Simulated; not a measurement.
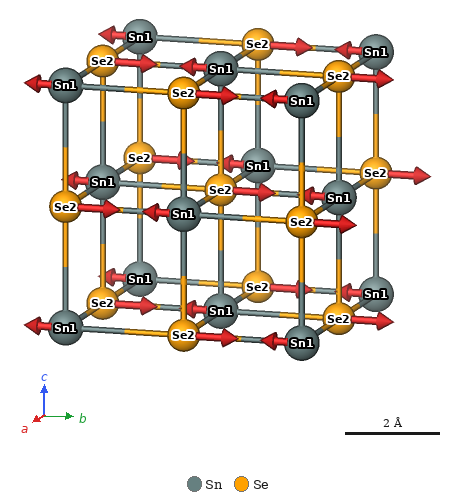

One vibrational mode of a crystal of SnSe relaxed at 40 GPa at the zone centre. The red arrows give the relative displacements of the atoms. Style: ball-and-stick. Shown: the conventional cell (4 times the calculation's cell), slightly off an axis. Lengths and directions refer to the drawn axes.

Theory: DFT LDA, scalar-relativistic, plane waves, PAW. Set-up: plane-wave cutoff 420 eV; k-point mesh 12 × 12 × 12; occupations gaussian; smearing width 0.01 eV; target pressure 40 GPa; no spin polarisation.

Q: What mode is this, and where does it lie in the spectrum?

A: This is the T₁u mode (triply degenerate; one member of the set is drawn) at 5.67 THz, the only optical level, infrared-active by symmetry. The Se sublattice moves against the Sn sublattice, along b; it stretches short Se–Sn bonds (2.64 Å); the kinetic energy is shared as Se 60 %, Sn 40 %. In this calculation the crystal has no gap, so free carriers would screen its infrared response.

The LDA phonon run behind this took 29 s on one thread of Arm Neoverse V2, with a peak memory of 0.64 GiB. The command was `dft run input.yaml --threads 1 --pin off --max-ram 3072MiB --backend cpu --events-out ev --progress --plain --runs-dir out`. The host was shared, so the time is rough. The program was a development build.
